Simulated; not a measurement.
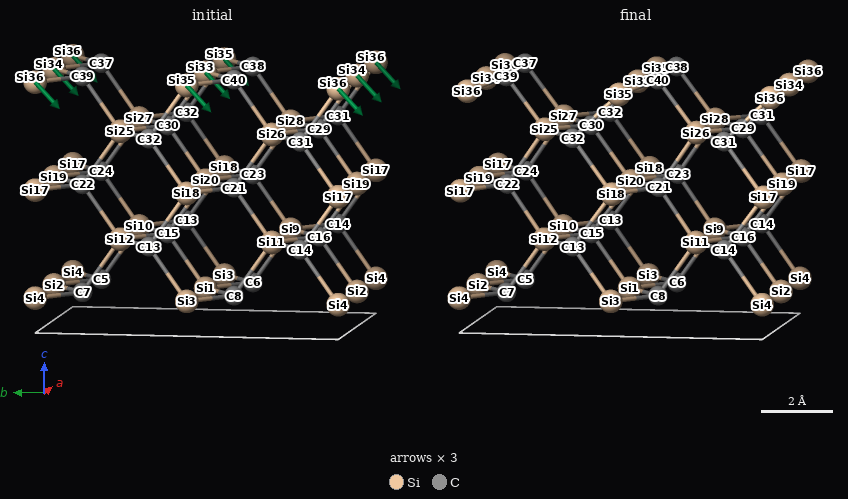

The structure of a slab of composition SiC (cut from the F-43m phase) before (left) and after (right) a constrained relaxation, at one scale. The green arrows give the displacements, magnified 3 times.

The picture is a ball-and-stick view of the cell of the calculation, outlined in the plane, without the vacuum (origin shifted), seen from a free direction.

Case: clean slab, lower planes held. The slab is the (1 1 0) face of SiC. 16 atoms are held fixed.

Theory: DFT PBE, scalar-relativistic, plane waves, PAW. (plane-wave cutoff 420 eV; k-point mesh 3 × 2 × 1; occupations gaussian; smearing width 0.05 eV; no spin polarisation; dipole correction; atoms relaxed in a fixed cell; force threshold 0.03 eV/Å; at most 70 steps)

**Summarise the run.**

The largest moves, 0.35 Å, are those of Si33, Si34, Si35 and Si36. Si33 goes at 43° to the normal (−c side). By element the largest moves are Si 0.35 Å, C 0.03 Å. The cell stays as it was. Among the contacts that change: Si25–Si34 3.097 → 2.794 Å, Si33–C38 1.896 → 1.784 Å, Si17–C31 1.896 → 1.944 Å, C29–Si34 1.896 → 1.858 Å. Among the angles between lasting bonds that change: Si17–C31–Si36 109.5° → 97.9°, Si34–C37–Si36 109.5° → 120.5°, C37–Si34–C39 109.5° → 120.5°. After 4 accepted moves (5 points after the start) the energy has fallen by 2.635 eV per cell of the calculation. Largest force component left free by the constraints: 2.9 eV/Å at the start, 0.016 eV/Å at the end. 1 step only repeated the SCF at the same geometry.

Run time: a run of the PBE relaxation behind this (40 atoms in its input) took 2.8 min on 4 threads of Arm Neoverse V1, with a peak memory of 2.2 GiB. Launch command: `dft run input.yaml --threads 4 --pin off --max-ram 10240MiB --backend cpu --events-out ev --progress --plain --runs-dir out`. The host was shared, so the time is rough. The program was a development build.
